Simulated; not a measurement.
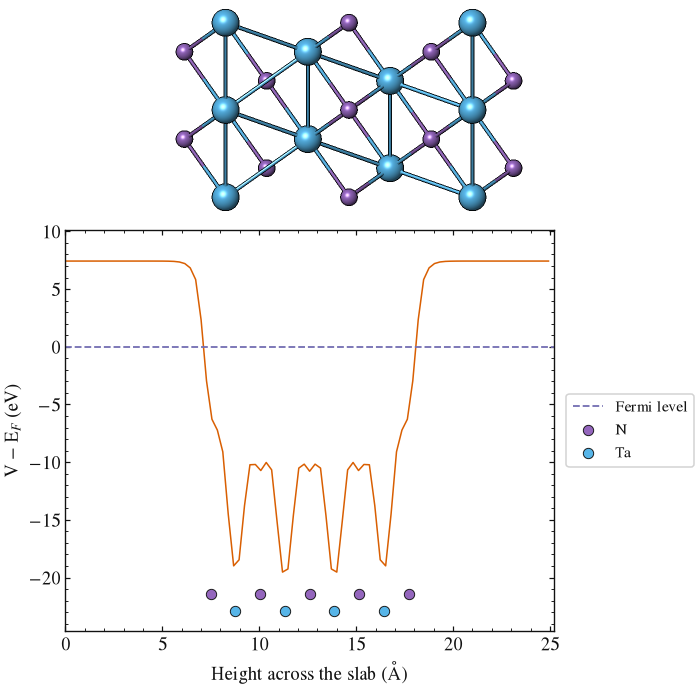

Plane-averaged electrostatic potential energy of an electron across the slab; circles at the bottom mark the heights of the atoms. The structure is drawn too. System: a (111) slab cut from TaN (Fm-3m), unrelaxed, of composition Ta4N5 (not the bulk's), ended by N planes, 9 atoms in the cell. Level of theory: DFT PBE, scalar-relativistic, plane waves, PAW, no spin polarisation, 12×12×1 k mesh.

The work function is 7.43 eV, the same on both faces. The two vacuum levels agree, so the slab has no net dipole along its normal. The outermost atoms are 10.2 Å apart, which leaves 15.0 Å of vacuum in a cell 25.2 Å high.

The electron count is odd and the run has no spin polarisation, so a magnetic state may lie lower. The atoms aren't at rest in this cell (largest force 5.3 eV/Å), so the relaxed material can differ. Spin-orbit coupling is left out, which matters for Ta.

The PBE single point behind this (9 atoms in its input) took 26 s (wall time) on one thread of Arm Neoverse V1, with a peak memory of 0.45 GiB. The host was shared, so the time is rough. The program was a development build.
